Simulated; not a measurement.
# Run report: SiC12, geometry relaxation (part 1 of 3)

System: SiC12 (slab, 13 atoms in the cell).
Method: DFT PBE, scalar-relativistic, plane waves, PAW, PAW set soft_1, no spin polarisation.

The structure derives from a Materials Project entry. The input holds or restrains some coordinates. Figures and captions count atoms from 1; the log counts them from 0 in places.

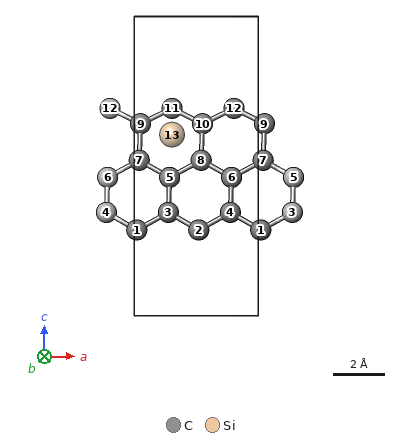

Figure 1. The structure as given in the input (ball-and-stick view of the cell of the calculation, with the vacuum cut short, along the b axis; neighbours outside the cell are drawn fainter; atoms are numbered from 1 in the order of the input). An atom can appear more than once, as a periodic image.

### Input file
```yaml
crystal:
  lattice:
    - [4.9326910638, 0.0, 0.0]
    - [-1.2331727659, 8.7858796652, 0.0]
    - [0.0, 0.0, 20.2907143276]
  atoms:
    - { symbol: C, position: [0.0197005045, 0.0788020181, 0.1971345087] }
    - { symbol: C, position: [0.5197005045, 0.0788020181, 0.1971345087] }
    - { symbol: C, position: [0.2746256306, 0.0985025226, 0.2311704171] }
    - { symbol: C, position: [0.7746256306, 0.0985025226, 0.2311704171] }
    - { symbol: C, position: [0.2844758829, 0.1379035317, 0.2992422339] }
    - { symbol: C, position: [0.7844758829, 0.1379035317, 0.2992422339] }
    - { symbol: C, position: [0.0392966974, 0.1571967136, 0.3324023517] }
    - { symbol: C, position: [0.5392966974, 0.1571967136, 0.3324023517] }
    - { symbol: C, position: [0.0496769426, 0.1987212268, 0.4035397394] }
    - { symbol: C, position: [0.5496769426, 0.1987212268, 0.4035397394] }
    - { symbol: C, position: [0.3040736089, 0.2163107297, 0.4332382875] }
    - { symbol: C, position: [0.8040736089, 0.2163107297, 0.4332382875] }
    - { symbol: Si, position: [0.3040736089, 0.7163107297, 0.3822920052] }
basis:
  ecutwfc: 420
kpoints:
  mp_grid: { grid: [6, 3, 1] }
hamiltonian:
  xc: pbe
  pseudopotentials: { kind: paw, paw: { folder: soft_1 } }
scf:
  occupations: { method: gaussian, width: 0.1 }
output:
  forces: true
  eigenvalues: true
  write_density: true
  write_potential: true
  elf: true
  volumetric_format: npy
relax:
  adjacent_minimum: "off"
  f_tol: 0.025
  max_steps: 16
  constraints:
    - { sites: [0, 1, 2, 3, 4, 5, 6, 7, 8, 9, 10, 11] }
    - { sites: [12], fix: xy }
efield:
  axis: 3
  dipole_correction: true
  ramp_width: 0.04
```

Hardware: 4 threads of Arm Neoverse V2, 24 GiB of memory available, shared host.

Command:
```bash
dft run input.yaml --threads 4 --pin off --max-ram 12288MiB --backend cpu --events-out ev --progress --plain --runs-dir out
```

### What the program printed
```
Engine: dft, aarch64-unknown-linux-gnu
Pseudopotentials: kind: paw
Pseudopotential: C, paw, valence charge 4, recommended cutoff 420 eV (normal), [file]
Pseudopotential: Si, paw, valence charge 4, recommended cutoff 420 eV (normal), [file]
Functional definition: PBE
  parameter kappa = 0.804
  parameter beta = 0.06672455060314922
  exchange = pbe_x(kappa = kappa, mu = beta*pi^2/3)
  correlation = pbe_c(beta = beta)
Crystal: 13 atoms, lattice volume = 879.360 Å³
Basis set: ecut = 420 eV, 17169 PW (Γ), exchange–correlation on 72×120×288 points (8 copies of the dense FFT grid, shifted against one another)
Bands: 39, of which v1, the nominal top of the filled ones, is band 26 counted from 1 (25 counted from 0)
Symmetry: 1 space group operations
Space group: P1 (ITA 1), of the structure as read, at distance tolerance 9.6e-5 Å
k-points: 10 of 18 (time reversal used)
Non-local potential: C, projectors of the file, l = 0: 2, l = 1: 2, l = 2: 1
Non-local potential: Si, projectors of the file, l = 0: 2, l = 1: 2, l = 2: 1
PAW form: soft (Blöchl's): semilocal exchange-correlation on the pseudo side does not see the compensation charge
PAW one-centre angular grid: C, 110 points (default); XC on 64 Gauss nodes
PAW one-centre angular grid: Si, 110 points (default); XC on 64 Gauss nodes
Initial wavefunctions: pseudopotential atomic-orbital guess
Functional: x = pbe(κ = 0.804, μ = 0.2195149727645171), c = pbe(β = 0.06672455060314922)
SCF iter   1: F=—  HF=-3643.794696 eV  |F-HF|=—  |Δ(HF+E_count)|=         —  Δρ=5.12e-2  dr2=4.53e1  ethr=3.10e-3  p=0.000 e·Å  D=5.76e-8 V/Å  ΔV_dip=-0.00 eV  dr2_dipole=1.19e0  V_vac-E_F(+/−)=8.28/8.28 eV  ⟨swp⟩=8.2  Hψ=2131  notcnv=0  defer=33
efield: sawtooth ramp at fractional position 0.7952 (placed from the atoms, in the widest stretch of the axis that holds none; the zero of the levels goes with the place), width 0.0400; the density the first Hamiltonian is built on has a dipole p = 0.000 e·Å; the dipole correction subtracts the counter field D = 5.76e-8 V/Å, which shifts the + side's vacuum level by -0.00 eV against the − side's; the planar-averaged density in the ramp window peaks in size at 2.5e-7 e/Å³
preconditioner: auto → LDOS  [insulator: Δε(μ)=0.198 eV  Ē_g=11.084 eV  σ=0.100 eV  W_gap=0.84  n_scr=76 (ndim 8)  ℏωp=8.1 eV  f_vac=0.692  D(μ)=2.99/eV (n_scr^D=10)  ε∞_Penn≈1.5  β→1.0]
SCF iter   2: F=—  HF=-3736.708285 eV  |F-HF|=—  |Δ(HF+E_count)|=    9.29e1  Δρ=1.26e-1  dr2=1.11e3  ethr=3.10e-3  p=0.862 e·Å  D=1.77e-1 V/Å  ΔV_dip=-3.60 eV  dr2_dipole=5.31e1  V_vac-E_F(+/−)=6.32/9.92 eV  ⟨swp⟩=15.7  Hψ=5667  notcnv=0  defer=71  recentre
SCF iter   3: F=—  HF=-3636.286047 eV  |F-HF|=—  |Δ(HF+E_count)|=    1.00e2  Δρ=3.45e-2  dr2=2.96e1  ethr=3.10e-3  p=0.029 e·Å  D=5.97e-3 V/Å  ΔV_dip=-0.12 eV  dr2_dipole=7.23e-1  V_vac-E_F(+/−)=7.22/7.34 eV  ⟨swp⟩=9.7  Hψ=3007  notcnv=0  defer=58
SCF iter   4: F=—  HF=-3636.029027 eV  |F-HF|=—  |Δ(HF+E_count)|=   2.57e-1  Δρ=4.90e-2  dr2=1.11e2  ethr=3.10e-3  p=0.243 e·Å  D=4.99e-2 V/Å  ΔV_dip=-1.01 eV  dr2_dipole=6.32e0  V_vac-E_F(+/−)=5.41/6.42 eV  ⟨swp⟩=3.7  Hψ=883  notcnv=0  defer=71  recentre
SCF iter   5: F=—  HF=-3631.076399 eV  |F-HF|=—  |Δ(HF+E_count)|=    4.95e0  Δρ=4.10e-2  dr2=7.99e1  ethr=3.10e-3  p=0.171 e·Å  D=3.52e-2 V/Å  ΔV_dip=-0.71 eV  dr2_dipole=6.36e0  V_vac-E_F(+/−)=5.92/6.64 eV  ⟨swp⟩=4.8  Hψ=686  notcnv=0  defer=60
SCF iter   6: F=—  HF=-3632.777918 eV  |F-HF|=—  |Δ(HF+E_count)|=    1.70e0  Δρ=4.67e-2  dr2=1.05e2  ethr=3.10e-3  p=0.203 e·Å  D=4.17e-2 V/Å  ΔV_dip=-0.85 eV  dr2_dipole=6.54e0  V_vac-E_F(+/−)=5.70/6.54 eV  ⟨swp⟩=5.4  Hψ=954  notcnv=0  defer=53
SCF iter   7: F=—  HF=-3630.203178 eV  |F-HF|=—  |Δ(HF+E_count)|=    2.57e0  Δρ=1.77e-2  dr2=1.50e1  ethr=3.10e-3  p=0.155 e·Å  D=3.20e-2 V/Å  ΔV_dip=-0.65 eV  dr2_dipole=4.47e-2  V_vac-E_F(+/−)=5.13/5.78 eV  ⟨swp⟩=4.3  Hψ=663  notcnv=0  defer=54
SCF iter   8: F=—  HF=-3629.864478 eV  |F-HF|=—  |Δ(HF+E_count)|=   3.39e-1  Δρ=2.43e-2  dr2=2.78e1  ethr=3.10e-3  p=0.237 e·Å  D=4.87e-2 V/Å  ΔV_dip=-0.99 eV  dr2_dipole=5.41e0  V_vac-E_F(+/−)=5.21/6.19 eV  ⟨swp⟩=6.0  Hψ=786  notcnv=0  defer=47
SCF iter   9: F=—  HF=-3630.228873 eV  |F-HF|=—  |Δ(HF+E_count)|=   3.64e-1  Δρ=3.11e-2  dr2=4.57e1  ethr=3.10e-3  p=0.249 e·Å  D=5.13e-2 V/Å  ΔV_dip=-1.04 eV  dr2_dipole=5.50e0  V_vac-E_F(+/−)=5.22/6.26 eV  ⟨swp⟩=1.3  Hψ=372  notcnv=0  defer=46
SCF iter  10: F=—  HF=-3629.915906 eV  |F-HF|=—  |Δ(HF+E_count)|=   3.13e-1  Δρ=2.53e-2  dr2=3.12e1  ethr=3.10e-3  p=0.222 e·Å  D=4.57e-2 V/Å  ΔV_dip=-0.93 eV  dr2_dipole=4.42e0  V_vac-E_F(+/−)=5.30/6.22 eV  ⟨swp⟩=1.5  Hψ=452  notcnv=0  defer=46
SCF iter  11: F=—  HF=-3629.652829 eV  |F-HF|=—  |Δ(HF+E_count)|=   2.63e-1  Δρ=1.55e-2  dr2=1.20e1  ethr=3.10e-3  p=0.191 e·Å  D=3.94e-2 V/Å  ΔV_dip=-0.80 eV  dr2_dipole=1.46e0  V_vac-E_F(+/−)=5.37/6.17 eV  ⟨swp⟩=1.4  Hψ=349  notcnv=0  defer=46
SCF iter  12: F=—  HF=-3629.511341 eV  |F-HF|=—  |Δ(HF+E_count)|=   1.41e-1  Δρ=6.43e-3  dr2=1.28e0  ethr=3.10e-3  p=0.181 e·Å  D=3.72e-2 V/Å  ΔV_dip=-0.75 eV  dr2_dipole=1.51e-1  V_vac-E_F(+/−)=5.30/6.05 eV  ⟨swp⟩=1.7  Hψ=378  notcnv=0  defer=46
SCF iter  13: F=—  HF=-3629.513995 eV  |F-HF|=—  |Δ(HF+E_count)|=   2.65e-3  Δρ=8.58e-3  dr2=2.99e0  ethr=2.46e-3  p=0.182 e·Å  D=3.74e-2 V/Å  ΔV_dip=-0.76 eV  dr2_dipole=7.14e-1  V_vac-E_F(+/−)=5.33/6.09 eV  ⟨swp⟩=1.3  Hψ=451  notcnv=0  defer=46  recentre
SCF iter  14: F=—  HF=-3629.506797 eV  |F-HF|=—  |Δ(HF+E_count)|=   7.20e-3  Δρ=7.89e-3  dr2=2.46e0  ethr=2.46e-3  p=0.178 e·Å  D=3.66e-2 V/Å  ΔV_dip=-0.74 eV  dr2_dipole=5.88e-1  V_vac-E_F(+/−)=5.35/6.09 eV  ⟨swp⟩=1.0  Hψ=344  notcnv=0  defer=46
SCF iter  15: F=—  HF=-3629.530251 eV  |F-HF|=—  |Δ(HF+E_count)|=   2.35e-2  Δρ=9.18e-3  dr2=2.52e0  ethr=2.46e-3  p=0.139 e·Å  D=2.86e-2 V/Å  ΔV_dip=-0.58 eV  dr2_dipole=4.24e-3  V_vac-E_F(+/−)=5.56/6.14 eV  ⟨swp⟩=2.6  Hψ=370  notcnv=0  defer=46
SCF iter  16: F=—  HF=-3629.483272 eV  |F-HF|=—  |Δ(HF+E_count)|=   4.70e-2  Δρ=2.34e-3  dr2=1.90e-1  ethr=2.46e-3  p=0.166 e·Å  D=3.41e-2 V/Å  ΔV_dip=-0.69 eV  dr2_dipole=2.45e-2  V_vac-E_F(+/−)=5.40/6.09 eV  ⟨swp⟩=2.1  Hψ=455  notcnv=0  defer=46
SCF iter  17: F=—  HF=-3629.480487 eV  |F-HF|=—  |Δ(HF+E_count)|=   2.79e-3  Δρ=1.24e-3  dr2=4.11e-2  ethr=3.65e-4  p=0.170 e·Å  D=3.49e-2 V/Å  ΔV_dip=-0.71 eV  dr2_dipole=8.06e-3  V_vac-E_F(+/−)=5.40/6.11 eV  ⟨swp⟩=1.8  Hψ=388  notcnv=0  defer=47
SCF iter  18: F=—  HF=-3629.480100 eV  |F-HF|=—  |Δ(HF+E_count)|=   3.86e-4  Δρ=6.05e-4  dr2=1.05e-2  ethr=7.90e-5  p=0.172 e·Å  D=3.54e-2 V/Å  ΔV_dip=-0.72 eV  dr2_dipole=1.70e-3  V_vac-E_F(+/−)=5.40/6.11 eV  ⟨swp⟩=2.1  Hψ=380  notcnv=0  defer=46
SCF iter  19: F=—  HF=-3629.479813 eV  |F-HF|=—  |Δ(HF+E_count)|=   2.87e-4  Δρ=3.49e-4  dr2=2.20e-3  ethr=2.02e-5  p=0.174 e·Å  D=3.57e-2 V/Å  ΔV_dip=-0.72 eV  dr2_dipole=1.87e-4  V_vac-E_F(+/−)=5.39/6.12 eV  ⟨swp⟩=1.4  Hψ=361  notcnv=0  defer=46
SCF iter  20: F=—  HF=-3629.479678 eV  |F-HF|=—  |Δ(HF+E_count)|=   1.36e-4  Δρ=1.96e-4  dr2=5.26e-4  ethr=4.23e-6  p=0.173 e·Å  D=3.57e-2 V/Å  ΔV_dip=-0.72 eV  dr2_dipole=2.87e-5  V_vac-E_F(+/−)=5.40/6.12 eV  ⟨swp⟩=2.5  Hψ=556  notcnv=0  defer=46
SCF iter  21: F=—  HF=-3629.479679 eV  |F-HF|=—  |Δ(HF+E_count)|=   1.27e-6  Δρ=6.85e-5  dr2=8.28e-5  ethr=1.01e-6  p=0.172 e·Å  D=3.55e-2 V/Å  ΔV_dip=-0.72 eV  dr2_dipole=1.16e-5  V_vac-E_F(+/−)=5.40/6.12 eV  ⟨swp⟩=2.9  Hψ=611  notcnv=0  defer=46
SCF iter  22: F=—  HF=-3629.479685 eV  |F-HF|=—  |Δ(HF+E_count)|=   6.08e-6  Δρ=2.80e-5  dr2=2.21e-5  ethr=1.59e-7  p=0.172 e·Å  D=3.54e-2 V/Å  ΔV_dip=-0.72 eV  dr2_dipole=8.38e-8  V_vac-E_F(+/−)=5.40/6.12 eV  ⟨swp⟩=1.0  Hψ=349  notcnv=0  defer=46
SCF iter  23: F=-3629.479689 eV  HF=-3629.479688 eV  |F-HF|=6.80e-7  |Δ(HF+E_count)|=   3.10e-6  Δρ=1.39e-5  dr2=4.15e-6  ethr=3.00e-8  p=0.172 e·Å  D=3.54e-2 V/Å  ΔV_dip=-0.72 eV  dr2_dipole=1.95e-8  V_vac-E_F(+/−)=5.41/6.12 eV  ⟨swp⟩=34.1  Hψ=5081  notcnv=0
SCF 1 converged in 23 iterations: F = -3629.479689 eV  dr2 = 4.15e-6
  greatest PAW one-centre occupation: 0.762 electrons in one spin orbital (limit 2), on the Si atom at site 12 (counted from 0), in its partial waves of l = 0
relax step   1: F+E_penalty+E_count = -3629.47968871 eV  Δ(F+E_penalty+E_count) = +0.000e0 eV  max|allowed force component| = 3.035e-2 eV/Å  Δτ_max = 0.0000 Å  (23 SCF iters, dr2 threshold 1.56e-5 eV, accepted)
Initial density: handed on by an earlier stage of this run
Initial wavefunctions: those handed on with the density
iter 1 solved again at ethr=1.05e-6 eV; its pass at ethr=3.10e-3 eV (dr2=5.44e-4 eV) is discarded
SCF iter   1: F=—  HF=-3629.481184 eV  |F-HF|=—  |Δ(HF+E_count)|=         —  Δρ=1.93e-4  dr2=5.17e-4  ethr=1.05e-6  p=0.172 e·Å  D=3.54e-2 V/Å  ΔV_dip=-0.72 eV  dr2_dipole=1.85e-5  V_vac-E_F(+/−)=5.41/6.12 eV  ⟨swp⟩=2.3  Hψ=1175  notcnv=0  defer=37
efield: sawtooth ramp at fractional position 0.7952 (handed on by an earlier solve), width 0.0400; the density the first Hamiltonian is built on has a dipole p = 0.172 e·Å; the dipole correction subtracts the counter field D = 3.54e-2 V/Å, which shifts the + side's vacuum level by -0.72 eV against the − side's; the planar-averaged density in the ramp window peaks in size at 3.7e-7 e/Å³
preconditioner: auto → LDOS  [metal: Δε(μ)=0.009 eV  Ē_g=10.002 eV  σ=0.100 eV  W_gap=0.05  n_scr=76 (ndim 8)  ℏωp=8.6 eV  f_vac=0.709  D(μ)=25.15/eV (n_scr^D=174)  β→1.0]
SCF iter   2: F=—  HF=-3629.481256 eV  |F-HF|=—  |Δ(HF+E_count)|=   7.29e-5  Δρ=6.72e-5  dr2=1.33e-4  ethr=9.94e-7  p=0.173 e·Å  D=3.56e-2 V/Å  ΔV_dip=-0.72 eV  dr2_dipole=1.16e-5  V_vac-E_F(+/−)=5.40/6.12 eV  ⟨swp⟩=2.0  Hψ=496  notcnv=0  defer=37
SCF iter   3: F=—  HF=-3629.481256 eV  |F-HF|=—  |Δ(HF+E_count)|=   2.23e-7  Δρ=5.77e-5  dr2=4.75e-5  ethr=2.56e-7  p=0.174 e·Å  D=3.57e-2 V/Å  ΔV_dip=-0.72 eV  dr2_dipole=1.38e-6  V_vac-E_F(+/−)=5.40/6.13 eV  ⟨swp⟩=2.0  Hψ=493  notcnv=0  defer=37
SCF iter   4: F=—  HF=-3629.481311 eV  |F-HF|=—  |Δ(HF+E_count)|=   5.44e-5  Δρ=2.46e-5  dr2=8.88e-6  ethr=9.13e-8  p=0.174 e·Å  D=3.58e-2 V/Å  ΔV_dip=-0.73 eV  dr2_dipole=2.33e-8  V_vac-E_F(+/−)=5.40/6.13 eV  ⟨swp⟩=2.0  Hψ=388  notcnv=0  defer=37
SCF iter   5: F=—  HF=-3629.481312 eV  |F-HF|=—  |Δ(HF+E_count)|=   1.31e-6  Δρ=1.47e-5  dr2=4.69e-6  ethr=1.71e-8  p=0.174 e·Å  D=3.58e-2 V/Å  ΔV_dip=-0.73 eV  dr2_dipole=1.46e-7  V_vac-E_F(+/−)=5.40/6.13 eV  ⟨swp⟩=2.0  Hψ=358  notcnv=0  defer=37
SCF iter   6: F=—  HF=-3629.481312 eV  |F-HF|=—  |Δ(HF+E_count)|=   4.43e-7  Δρ=9.46e-6  dr2=1.94e-6  ethr=9.02e-9  p=0.174 e·Å  D=3.59e-2 V/Å  ΔV_dip=-0.73 eV  dr2_dipole=1.35e-7  V_vac-E_F(+/−)=5.40/6.13 eV  ⟨swp⟩=1.4  Hψ=351  notcnv=0  defer=37
SCF iter   7: F=—  HF=-3629.481313 eV  |F-HF|=—  |Δ(HF+E_count)|=   4.58e-7  Δρ=4.62e-6  dr2=5.02e-7  ethr=3.73e-9  p=0.175 e·Å  D=3.60e-2 V/Å  ΔV_dip=-0.73 eV  dr2_dipole=5.97e-8  V_vac-E_F(+/−)=5.40/6.13 eV  ⟨swp⟩=1.6  Hψ=353  notcnv=0  defer=37
SCF iter   8: F=-3629.481313 eV  HF=-3629.481313 eV  |F-HF|=2.53e-7  |Δ(HF+E_count)|=  8.33e-10  Δρ=1.48e-6  dr2=2.72e-8  ethr=1.92e-10  p=0.175 e·Å  D=3.60e-2 V/Å  ΔV_dip=-0.73 eV  dr2_dipole=2.41e-9  V_vac-E_F(+/−)=5.40/6.13 eV  ⟨swp⟩=19.8  Hψ=3337  notcnv=0
SCF 2 converged in 8 iterations: F = -3629.481313 eV  dr2 = 2.72e-8
relax step   2: F+E_penalty+E_count = -3629.48131305 eV  Δ(F+E_penalty+E_count) = -1.624e-3 eV  max|allowed force component| = 3.246e-2 eV/Å  Δτ_max = 0.0516 Å  (8 SCF iters, accepted)
[... from here on the SCF iterations and repeated set-up lines of each step are left out, up to the last step ...]
SCF 3 converged in 10 iterations: F = -3629.488366 eV  dr2 = 9.65e-8
relax step   3: F+E_penalty+E_count = -3629.48836627 eV  Δ(F+E_penalty+E_count) = -7.053e-3 eV  max|allowed force component| = 3.957e-2 eV/Å  Δτ_max = 0.1950 Å  (10 SCF iters, accepted)
SCF 4 converged in 8 iterations: F = -3629.496626 eV  dr2 = 6.58e-7
relax step   4: F+E_penalty+E_count = -3629.49662573 eV  Δ(F+E_penalty+E_count) = -8.259e-3 eV  max|allowed force component| = 4.476e-2 eV/Å  Δτ_max = 0.1950 Å  (8 SCF iters, dr2 threshold 1.57e-6 eV, accepted)
SCF 5 converged in 8 iterations: F = -3629.505660 eV  dr2 = 7.50e-7
relax step   5: F+E_penalty+E_count = -3629.50566020 eV  Δ(F+E_penalty+E_count) = -9.034e-3 eV  max|allowed force component| = 4.745e-2 eV/Å  Δτ_max = 0.1950 Å  (8 SCF iters, dr2 threshold 2.00e-6 eV, accepted)
SCF 6 converged in 8 iterations: F = -3629.514941 eV  dr2 = 9.24e-7
```
